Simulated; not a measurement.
Start from this file.

```cif
data_structure
_symmetry_space_group_name_H-M 'P 1'
_symmetry_Int_Tables_number 1
_cell_length_a 4.6837
_cell_length_b 3.4226
_cell_length_c 5.1288
_cell_angle_alpha 90.000
_cell_angle_beta 99.540
_cell_angle_gamma 90.000
_cell_volume 81.08
loop_
_atom_site_label
_atom_site_type_symbol
_atom_site_fract_x
_atom_site_fract_y
_atom_site_fract_z
_atom_site_occupancy
Cu1 Cu 0.25000 0.25000 0.00000 1
Cu2 Cu 0.25000 0.75000 0.50000 1
O1 O 0.50000 0.91840 0.25000 1
O2 O 0.50000 0.08160 0.75000 1
Cu3 Cu 0.75000 0.75000 0.00000 1
Cu4 Cu 0.75000 0.25000 0.50000 1
O3 O 0.00000 0.41840 0.25000 1
O4 O 0.00000 0.58160 0.75000 1
```

Describe what this structure looks like.

The formula is CuO. Its lattice is base-centred monoclinic, its space group C2/c (No. 15). The cell has 8 atoms, namely 4 Cu, 4 O. About every Cu there are four O in a distorted square planar arrangement at 1.95 to 1.96 Å. The O atoms are each bonded to four Cu at 1.95 to 1.96 Å. Not all metal-metal contacts are counted. The bonds build a three-dimensional framework.

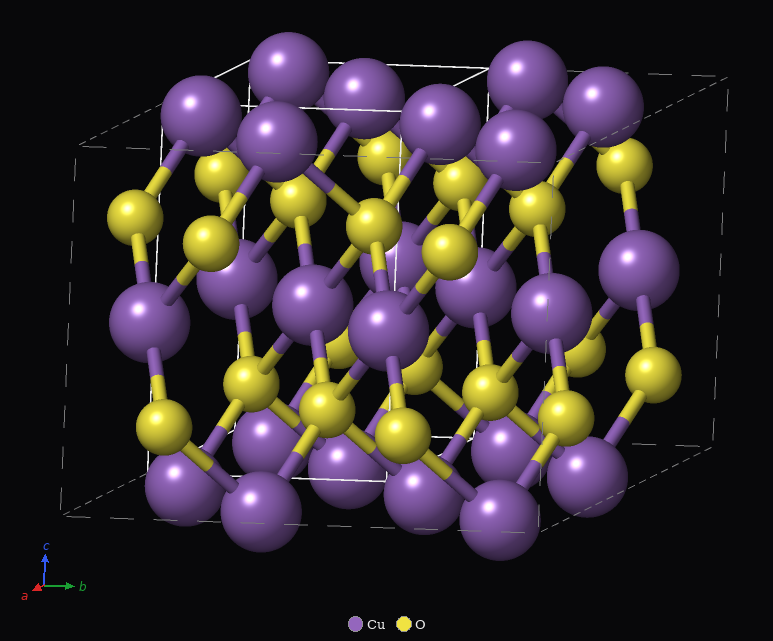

Ball-and-stick model, viewed slightly off an axis. One conventional unit cell is drawn solid; the view covers 2×2×1 cells. Colours: copper purple, oxygen yellow.

Starting structure: a structure as deposited in the Crystallography Open Database. Earlier steps of the study, as a rule a relaxation of our own, may have changed the cell and positions, so they can lie some per cent off the listed ones. The program was used for an electronic-structure calculation on it.

At this level of theory the run's own cell isn't at rest (compressed, at 6 GPa), so its distances can differ from those at equilibrium, the more so the softer the solid.

A run of the PBE single point behind this (4 atoms in its input) took 6.4 s of wall time on one thread of Intel Xeon 6975P-C (Granite Rapids). The command was `dft run input.yaml --threads 1 --pin off --max-ram 2560MiB --backend cpu --events-out ev --progress --plain --runs-dir out`. The host was shared, so the time is rough. The program was a development build.
